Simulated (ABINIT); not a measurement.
Electronic-structure run, with input and output: Ta (part 1 of 3)

Ta (Im-3m, 1 atom in the cell), computed with Kohn-Sham DFT of a periodic cell, r2SCAN, JTH PAW LDA v2.0, no spin polarisation (ABINIT 10.8.3).

The structure derives from an entry of the Crystallography Open Database.

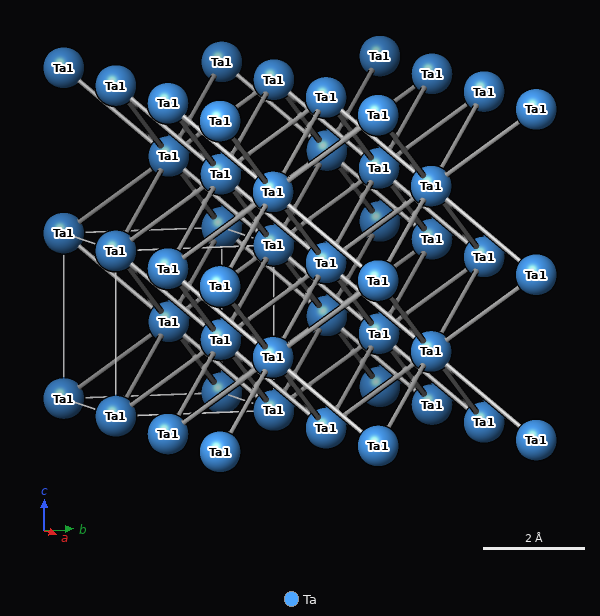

**Figure 1.** The structure as given in the input (ball-and-stick view of the cell 2 times as large as that of the calculation, set on its symmetry axes, repeated 3 × 2 × 2, seen slightly off an axis; atoms are numbered from 1 in the order of the input). Near neighbours in the crystal (not all of them lie inside the picture): Ta has 8 Ta at 2.86 Å.

**Input**
```
ndtset 2

pp_dirpath "./"
pseudos "Ta.LDA_PW-JTH.xml"

acell 2.8601008575 2.8601008575 2.8601008575 Angstrom
rprim
    -0.5773502692     0.5773502692     0.5773502692
     0.5773502692    -0.5773502692     0.5773502692
     0.5773502692     0.5773502692    -0.5773502692
ntypat 1
znucl 73
natom 1
typat 1
xcart
     0.0000000000     0.0000000000     0.0000000000

ecut 18.0
pawecutdg 36.0

ixc -497498
usekden 1
pawxcdev 0

occopt 3
tsmear 0.05 eV

nstep 100

iomode 3
prtwf 0
prteig 0
prtebands 0
prtden1 1
prtkden1 1
prtvha1 1
prtvclmb1 1
prtpot1 1

kptopt1 1
ngkpt1 11 11 11
nshiftk1 1
shiftk1 0.0 0.0 0.0
nband1 11
tolvrs1 1.0e-7

iscf2 -2
getden2 1
getkden2 1
nband2 17
nbdbuf2 4
tolwfr2 1.0e-11
kptopt2 -5
ndivsm2 6
prteig2 1
prtvol2 -3
kptbounds2
     0.0000000000     0.0000000000     0.0000000000
     0.5000000000    -0.5000000000     0.5000000000
     0.0000000000     0.0000000000     0.5000000000
     0.0000000000     0.0000000000     0.0000000000
     0.2500000000     0.2500000000     0.2500000000
     0.5000000000    -0.5000000000     0.5000000000
```

Machine: 1 thread of Arm Neoverse V2, 24 GiB of memory available, shared host.

Launched with:
```bash
abinit run.abi > log 2>&1
```

**Output**
```
.Version 10.8.3 of ABINIT
 DATASET    1 : space group Im -3 m (#229); Bravais cI (body-center cubic)
================================================================================
 Values of the parameters that define the memory need for DATASET  1.
     intxc =       0    ionmov =       0      iscf =      17    lmnmax =      18
     lnmax =       6     mgfft =      24  mpssoang =       3    mqgrid =    3001
     natom =       1  nloc_mem =       2    nspden =       1   nspinor =       1
    nsppol =       1      nsym =      48    n1xccc =       1    ntypat =       1
    occopt =       3   xclevel =       2
       mpw =         453          nfft =       13824          nkpt =          56
 PAW method is used; the additional fine FFT grid is defined by:
   mgfftf=        30    nfftf =     27000
================================================================================
================================================================================

 DATASET    2 : space group Im -3 m (#229); Bravais cI (body-center cubic)
================================================================================
 Values of the parameters that define the memory need for DATASET  2.
     intxc =       0    ionmov =       0      iscf =      -2    lmnmax =      18
     lnmax =       6     mgfft =      24  mpssoang =       3    mqgrid =    3001
     natom =       1  nloc_mem =       2    nspden =       1   nspinor =       1
    nsppol =       1      nsym =      48    n1xccc =       1    ntypat =       1
    occopt =       3   xclevel =       2
       mpw =         466          nfft =       13824          nkpt =          35
 PAW method is used; the additional fine FFT grid is defined by:
   mgfftf=        30    nfftf =     27000
================================================================================
================================================================================

--------------------------------------------------------------------------------
------------- Echo of variables that govern the present computation ------------
--------------------------------------------------------------------------------
 -outvars: echo values of preprocessed input variables --------
            acell      5.4048073131E+00  5.4048073131E+00  5.4048073131E+00 Bohr
              amu      1.80947900E+02
             ecut      1.80000000E+01 Hartree
           getden1          0
           getden2          1
          getkden1          0
          getkden2          1
             iscf1         17
             iscf2         -2
              ixc     -497498
           jdtset        1    2
           kptopt1          1
           kptopt2         -5
         kptrlatt       11    0    0      0   11    0      0    0   11
          kptrlen1     5.94528804E+01
          kptrlen2     3.00000000E+01
            natom           1
            nband1         11
            nband2         17
           nbdbuf1          0
           nbdbuf2          4
           ndtset           2
           ndivsm1          0
           ndivsm2          6
            ngfft          24      24      24
          ngfftdg          30      30      30
             nkpt1         56
             nkpt2         35
            nstep         100
             nsym          48
           ntypat           1
           occopt           3
        pawecutdg      3.60000000E+01 Hartree
         pawxcdev           0
        prtebands           0
           prteig1          0
           prteig2          1
          prtkden           1
           prtpot1          1
           prtpot2          0
         prtvclmb1          1
         prtvclmb2          0
           prtvha1          1
           prtvha2          0
           prtvol1          0
           prtvol2         -3
            prtwf           0
            rprim     -5.7735026920E-01  5.7735026920E-01  5.7735026920E-01
                       5.7735026920E-01 -5.7735026920E-01  5.7735026920E-01
                       5.7735026920E-01  5.7735026920E-01 -5.7735026920E-01
           shiftk1     0.00000000E+00  0.00000000E+00  0.00000000E+00
           shiftk2     5.00000000E-01  5.00000000E-01  5.00000000E-01
          spgroup         229
           tolvrs1     1.00000000E-07
           tolvrs2     0.00000000E+00
           tolwfr1     0.00000000E+00
           tolwfr2     1.00000000E-11
           tsmear      1.83746611E-03 Hartree
            typat      1
          usekden           1
           useylm           1
            znucl       73.00000

================================================================================

 chkinp: Checking input parameters for consistency, jdtset=   1.

 chkinp: Checking input parameters for consistency, jdtset=   2.

================================================================================
== DATASET  1 ==================================================================

--- !DatasetInfo
iteration_state: {dtset: 1, }
dimensions: {natom: 1, nkpt: 56, mband: 11, nsppol: 1, nspinor: 1, nspden: 1, mpw: 453, }
cutoff_energies: {ecut:  18.0, pawecutdg:  36.0, }
electrons: {nelect:   1.30000000E+01, charge:   0.00000000E+00, occopt:   3.00000000E+00, tsmear:   1.83746611E-03, }
meta: {optdriver: 0, ionmov: 0, optcell: 0, iscf: 17, paral_kgb: 0, }
...

 Real(R)+Recip(G) space primitive vectors, cartesian coordinates (Bohr,Bohr^-1):
 R(1)= -3.1204670  3.1204670  3.1204670  G(1)=  0.0000000  0.1602324  0.1602324
 R(2)=  3.1204670 -3.1204670  3.1204670  G(2)=  0.1602324  0.0000000  0.1602324
 R(3)=  3.1204670  3.1204670 -3.1204670  G(3)=  0.1602324  0.1602324  0.0000000
 Unit cell volume ucvol=  1.2153987E+02 bohr^3
 Angles (23,13,12)=  1.09471221E+02  1.09471221E+02  1.09471221E+02 degrees

 Coarse grid specifications (used for wave-functions):

 getcut: wavevector=  0.0000  0.0000  0.0000  ngfft=  24  24  24
         ecut(hartree)=     18.000   => boxcut(ratio)=   2.32504

 getcut : COMMENT -
  Note that boxcut > 2.2 ; recall that boxcut=Gcut(box)/Gcut(sphere) = 2
  is sufficient for exact treatment of convolution.
  Such a large boxcut is a waste : you could raise ecut
  e.g. ecut=   24.326062 Hartrees makes boxcut=2

 Fine grid specifications (used for densities):

 getcut: wavevector=  0.0000  0.0000  0.0000  ngfft=  30  30  30
         ecut(hartree)=     36.000   => boxcut(ratio)=   2.05506

--- Pseudopotential description ------------------------------------------------
- pspini: atom type   1  psp file is ./Ta.LDA_PW-JTH.xml
 Pseudopotential format is: paw10
 basis_size (lnmax)=  6 (lmn_size= 18), orbitals=   0   0   1   1   2   2
 Spheres core radius: rc_sph= 2.41973345
 Shapefunction is SIN type: shapef(r)=[sin(pi*r/rshp)/(pi*r/rshp)]**2
 Radius for shape functions =  2.11065461
 Compensation charge density is not taken into account in XC energy/potential

   9.83661184E+02                                ecore*ucvol(ha*bohr**3)
--------------------------------------------------------------------------------

================================================================================

--- !BeginCycle
iteration_state: {dtset: 1, }
solver: {iscf: 17, nstep: 100, nline: 4, wfoptalg: 10, }
tolerances: {tolvrs: 1.00E-07, }
...

     iter   Etot(hartree)      deltaE(h)  residm     nres2
 ETOT  1  -15.976470818274    -1.598E+01 1.765E+01 2.354E+00
 ETOT  2  -17.196424330579    -1.220E+00 1.419E-01 1.338E+00
 ETOT  3  -17.195972911920     4.514E-04 2.351E-02 3.103E-01
 ETOT  4  -17.194074192366     1.899E-03 1.075E-02 1.344E-02
 ETOT  5  -17.194223223603    -1.490E-04 2.916E-03 1.947E-03
 ETOT  6  -17.194232818854    -9.595E-06 9.263E-04 5.974E-04
 ETOT  7  -17.194231231871     1.587E-06 3.297E-03 3.402E-07
 ETOT  8  -17.194231627817    -3.959E-07 2.697E-03 4.525E-06
 ETOT  9  -17.194231604121     2.370E-08 1.275E-03 2.989E-08

 At SCF step    9       nres2   =  2.99E-08 < tolvrs=  1.00E-07 =>converged.

Result for kinetic energy density :

--------------------------------------------------------------------------------
 Total kinetic energy density [Ha/Bohr^3]
)     Maximum=    1.6924E-01  at reduced coord.    0.0000    0.8667    0.8667
)     Minimum=    9.5768E-03  at reduced coord.    0.7333    0.5000    0.2333
   Integrated=    5.9750E+00
--------------------------------------------------------------------------------

 Cartesian components of stress tensor (hartree/bohr^3)
  sigma(1 1)=  1.54186445E-05  sigma(3 2)=  0.00000000E+00
  sigma(2 2)=  1.54186445E-05  sigma(3 1)=  0.00000000E+00
  sigma(3 3)=  1.54186445E-05  sigma(2 1)=  0.00000000E+00

--- !ResultsGS
iteration_state: {dtset: 1, }
comment   : Summary of ground state results
lattice_vectors:
- [ -3.1204670,   3.1204670,   3.1204670, ]
- [  3.1204670,  -3.1204670,   3.1204670, ]
- [  3.1204670,   3.1204670,  -3.1204670, ]
lattice_lengths: [   5.40481,    5.40481,    5.40481, ]
lattice_angles: [109.471, 109.471, 109.471, ] # degrees, (23, 13, 12)
lattice_volume:   1.2153987E+02
convergence: {deltae:  2.370E-08, res2:  2.989E-08, residm:  1.275E-03, diffor: null, }
etotal    :  -1.71942316E+01
entropy   :   0.00000000E+00
fermie    :   4.33907522E-02
cartesian_stress_tensor: # hartree/bohr^3
- [  1.54186445E-05,   0.00000000E+00,   0.00000000E+00, ]
- [  0.00000000E+00,   1.54186445E-05,   0.00000000E+00, ]
- [  0.00000000E+00,   0.00000000E+00,   1.54186445E-05, ]
pressure_GPa:  -4.5363E-01
xred      :
- [  0.0000E+00,   0.0000E+00,   0.0000E+00, Ta]
cartesian_forces: # hartree/bohr
- [ -0.00000000E+00,  -0.00000000E+00,  -0.00000000E+00, ]
force_length_stats: {min:   0.00000000E+00, max:   0.00000000E+00, mean:   0.00000000E+00, }
...

 Integrated electronic density in atomic spheres:
 ------------------------------------------------
 Atom  Sphere_radius  Integrated_density
    1        2.41973         10.64619223

================================================================================

 ----iterations are completed or convergence reached----

 Mean square residual over all n,k,spin=   26.312E-07; max=  12.751E-04
 reduced coordinates (array xred) for    1 atoms
       0.000000000000      0.000000000000      0.000000000000
 rms dE/dt=  0.0000E+00; max dE/dt=  0.0000E+00; dE/dt below (all hartree)
    1       0.000000000000      0.000000000000      0.000000000000

 cartesian coordinates (angstrom) at end:
    1      0.00000000000000     0.00000000000000     0.00000000000000

 cartesian forces (hartree/bohr) at end:
    1     -0.00000000000000    -0.00000000000000    -0.00000000000000
 frms,max,avg= 0.0000000E+00 0.0000000E+00   0.000E+00  0.000E+00  0.000E+00 h/b

 cartesian forces (eV/Angstrom) at end:
    1     -0.00000000000000    -0.00000000000000    -0.00000000000000
 frms,max,avg= 0.0000000E+00 0.0000000E+00   0.000E+00  0.000E+00  0.000E+00 e/A
 length scales=  5.404807313149  5.404807313149  5.404807313149 bohr
              =  2.860100857500  2.860100857500  2.860100857500 angstroms
 Fermi (or HOMO) energy (hartree) =   0.04339   Average Vxc (hartree)=  -0.49004
 Eigenvalues (hartree) for nkpt=  56  k points:
 kpt#   1, nband= 11, wtk=  0.00075, kpt=  0.0000  0.0000  0.0000 (reduced coord)
  -2.49134   -1.21253   -1.21253   -1.21253   -0.26103    0.07555    0.07555    0.07555
   0.20371    0.20371    0.61533
      occupation numbers for kpt#   1
   2.00000    2.00000    2.00000    2.00000    2.00000    0.00000    0.00000    0.00000
   0.00000    0.00000    0.00000
 prteigrs : prtvol=0 or 1, do not print more k-points.

--- !EnergyTerms
iteration_state     : {dtset: 1, }
comment             : Components of total free energy in Hartree
kinetic             :  5.97502309497149E+00
hartree             :  7.83425160300273E+00
xc                  : -7.57873668911519E+00
Ewald energy        : -4.92739116772244E+01
psp_core            :  8.09332123262565E+00
local_psp           : -7.57653083032713E+00
PAW spherical_terms :  2.53328185786402E+01
internal            : -1.71937646874266E+01
'-kT*entropy'       : -3.60832177207340E-04
total_energy        : -1.71941255196038E+01
total_energy_eV     : -4.67875990675817E+02
...

--- !EnergyTermsDC
iteration_state     : {dtset: 1, }
comment             : '"Double-counting" decomposition of free energy'
band_energy         : -1.25489915107830E+01
Ewald energy        : -4.92739116772244E+01
psp_core            :  8.09332123262565E+00
xc_dc               : -1.13973994167639E+01
PAW spherical_terms :  4.79331106002013E+01
internal            : -1.71938707719443E+01
'-kT*entropy'       : -3.60832177207340E-04
total_energy_dc     : -1.71942316041215E+01
total_energy_dc_eV  : -4.67878877382603E+02
...

--- !EnergyTermsWithPAWCore
iteration_state     : {dtset: 1, }
comment             : 'Components of total free energy, including PAW core contributions'
Total energy        : -1.56052702397172E+04
Total energy DC     : -1.56052703458017E+04
Total energy (eV)   : -4.24641035965857E+05
Total energy DC (eV): -4.24641038852564E+05
...

 Cartesian components of stress tensor (hartree/bohr^3)
  sigma(1 1)=  1.54186445E-05  sigma(3 2)=  0.00000000E+00
  sigma(2 2)=  1.54186445E-05  sigma(3 1)=  0.00000000E+00
  sigma(3 3)=  1.54186445E-05  sigma(2 1)=  0.00000000E+00

-Cartesian components of stress tensor (GPa)         [Pressure= -4.5363E-01 GPa]
- sigma(1 1)=  4.53632183E-01  sigma(3 2)=  0.00000000E+00
- sigma(2 2)=  4.53632183E-01  sigma(3 1)=  0.00000000E+00
- sigma(3 3)=  4.53632183E-01  sigma(2 1)=  0.00000000E+00
```
